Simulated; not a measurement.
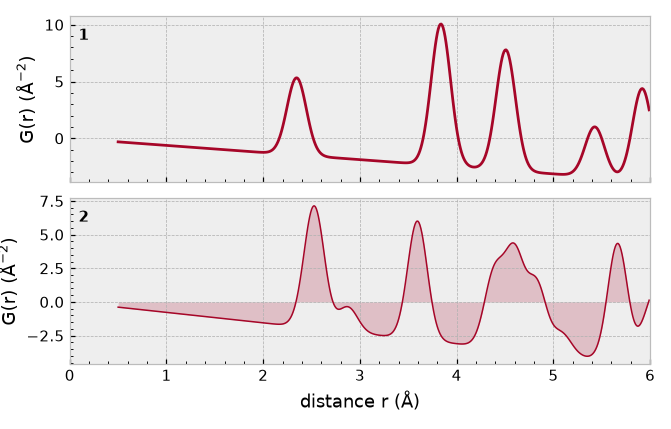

Computed X-ray G(r), with each pair weighted by the product of the atomic numbers (X-ray weights at Q = 0) and a uniform peak width σ = 0.10 Å. There is no Q-range truncation.

Candidate structures:

A. 
```
Si
1.0
     5.43383    0.00000    0.00000
     0.00000    5.43383    0.00000
     0.00000    0.00000    5.43383
Si
8
Direct
  0.25000 0.75000 0.25000
  0.00000 0.00000 0.50000
  0.25000 0.25000 0.75000
  0.00000 0.50000 0.00000
  0.75000 0.75000 0.75000
  0.50000 0.00000 0.00000
  0.75000 0.25000 0.25000
  0.50000 0.50000 0.50000
```

B. 
```cif
data_structure
_symmetry_space_group_name_H-M 'P 1'
_symmetry_Int_Tables_number 1
_cell_length_a 3.5854
_cell_length_b 3.5854
_cell_length_c 13.0840
_cell_angle_alpha 90.000
_cell_angle_beta 90.000
_cell_angle_gamma 120.000
_cell_volume 145.66
loop_
_atom_site_label
_atom_site_type_symbol
_atom_site_fract_x
_atom_site_fract_y
_atom_site_fract_z
_atom_site_occupancy
Si1 Si 0.00000 0.00000 0.00000 1
Si2 Si 0.33333 0.66667 0.88655 1
Si3 Si 0.00000 0.00000 0.78011 1
Si4 Si 0.66667 0.33333 0.33333 1
Si5 Si 0.00000 0.00000 0.21989 1
Si6 Si 0.66667 0.33333 0.11345 1
Si7 Si 0.33333 0.66667 0.66667 1
Si8 Si 0.66667 0.33333 0.55322 1
Si9 Si 0.33333 0.66667 0.44678 1
```

Origins: A, coordinates from a relaxation with DFT PBEsol, scalar-relativistic, plane waves, PAW; B, coordinates from a relaxation with DFT r2SCAN, scalar-relativistic, plane waves, PAW; the starting structure was generated, so it need not be a known form of this composition.

### Match each curve to its structure.

curve 1 is A (Si, first clear peaks at 2.35 Å (Si–Si) and 3.84 Å (Si–Si)); curve 2 is B (Si, first clear peaks at 2.53 Å (Si–Si) and 2.87 Å (Si–Si)).

Wall times: PBEsol cell relaxation (2 atoms), 2.8 s; r2SCAN cell relaxation (3 atoms), 1.7 min. They ran on one thread (processor not recorded). This isn't a like-for-like benchmark. The program was a development build.
